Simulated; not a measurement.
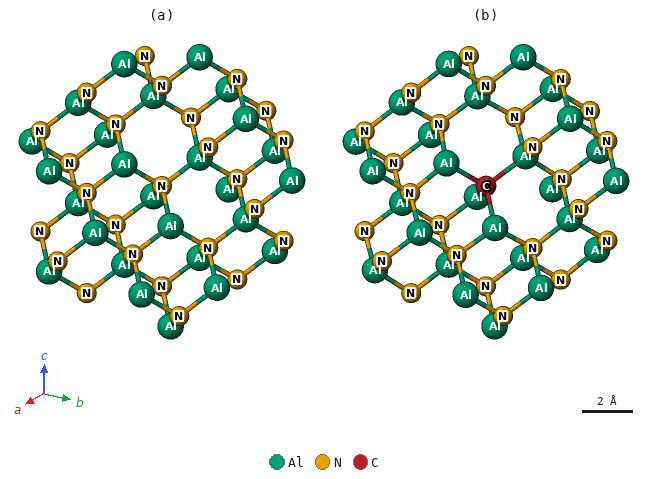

Left: perfect AlN. Right: the same region with one point defect, after relaxing the atoms in a supercell of 32 sites. The picture is a ball-and-stick view of the atoms within 6.0 Å of one point, in a slice 5.0 Å thick across the line of sight, seen from a free direction.

Theory: DFT PBE, scalar-relativistic, plane waves, PAW. Set-up: plane-wave cutoff 420 eV; k-point mesh 2 × 2 × 2; occupations gaussian; smearing width 0.01 eV; mesh shifted by (0.5, 0.5, 0.5); no spin polarisation. The cell is small and the k-mesh coarse, so the numbers are rough. A uniform background neutralises the charged cell. The axes drawn are those of the host's conventional cell.

Q: What kind of defect was made?

A: A nitrogen atom is replaced by carbon.

The charge state of the cell is +1.

Q: What does the relaxation do around it?

A: In the host the N atom has 4 Al at 1.91 Å; the C atom ends with 4 Al at 2.00 Å. Of the host's atoms, an aluminium atom moves furthest from its site, by 0.10 Å.

Wall-clock times with 32 atoms in the input, where recorded: PBE single point, 1.1 s on 4 threads of AMD EPYC 9R45 (Zen 5); PBE relaxation, 14 s on 4 threads (processor not recorded). This isn't a like-for-like benchmark. Some machines were shared, and the program was a development build.
